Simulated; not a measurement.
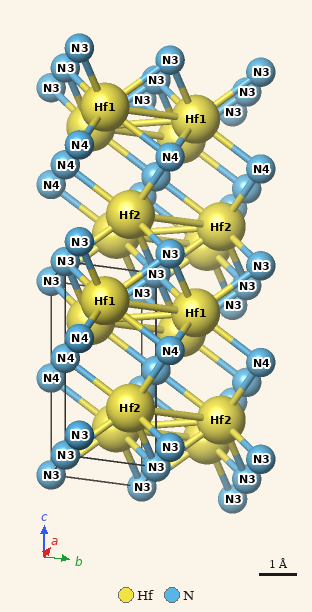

The starting point is a symmetric starting cell of HfN. Style: ball-and-stick. Shown: the cell of the calculation, repeated 2 × 2 × 2 with one cell outlined, from a free direction.

The calculation used DFT PBE, scalar-relativistic, plane waves, PAW. Set-up: plane-wave cutoff 420 eV; k-point mesh 15 × 15 × 8; occupations gaussian; smearing width 0.1 eV; no spin polarisation.

The variant: The cell is strained by +2.9 % along c and −6.1 % across it (volume −9.2 %), the atoms keeping their fractional coordinates. No relaxation follows. The starting cell wasn't computed here and needn't be at equilibrium, so the pressure needn't be due to the change alone.

Q: What does the calculation give for the changed structure?

A: The pressure is 39.0 GPa (not all of it need come from the change, since the unchanged cell can be under pressure at this level too). The principal stresses (compression positive) are 10.2 GPa along c and 53.4 GPa across it. All forces vanish by symmetry. Some distances before and after: Hf–Hf 3.134 → 2.944 Å, Hf–N 2.260 → 2.198 Å. The space group stays P6_3/mmc (No. 194).

The changed structure in the same view:

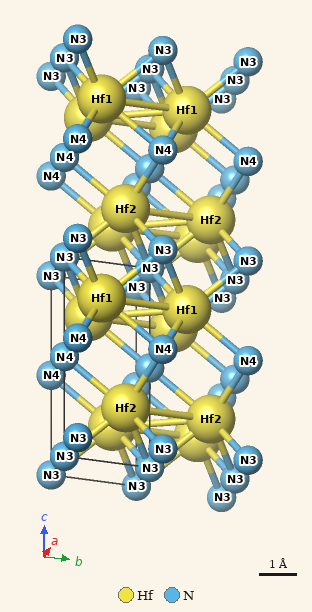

The PBE single point behind this (4 atoms in its input) needed 25 s of wall time on one thread (processor not recorded). Launch command: `dft run input.yaml --threads 1 --pin off --max-ram 1331MiB --backend cpu --events-out ev --progress --plain --runs-dir out`. The program was a development build.
